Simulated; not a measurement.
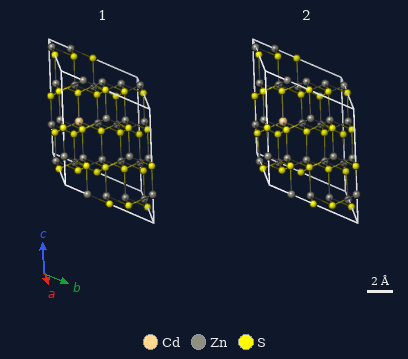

Two geometries of a defect cell of composition Zn₁₅CdS₁₆, drawn at one scale. One is the start of a relaxation, the other its converged end. A ball-and-stick model of the cell of the calculation (origin shifted), seen from a free direction.

Method: DFT PBEsol, scalar-relativistic, plane waves, PAW. Set-up: plane-wave cutoff 420 eV; k-point mesh 2 × 2 × 2; occupations gaussian; smearing width 0.02 eV; mesh shifted by (0.5, 0.5, 0.5); no spin polarisation; atoms relaxed in a fixed cell; force threshold 0.03 eV/Å; at most 40 steps.

Which of the two is the end point?

Answer. Structure 2 is the relaxed one. After 2 accepted moves (3 points after the start) the energy has fallen by 0.557 eV per cell of the calculation. The largest force component goes from 1.1 to 0.02 eV/Å. 1 step only repeated the SCF at the same geometry. The largest moves, 0.15 Å, are those of S atoms. By element the largest moves are S 0.15 Å, Zn 0.04 Å. Cd stays in place. The cell stays as it was. Near-neighbour distances that change, for instance: Cd–S 2.319 → 2.470 Å, S–Zn 2.319 → 2.303 Å. Bond angles that change, for instance: S–Zn–S 109.5° → 106.0°, Cd–S–Zn 109.5° → 106.5°, Zn–S–Zn 109.5° → 112.3°. The run took 25 s on 8 threads of Arm Neoverse V2 (shared host), peak memory 1.5 GiB.
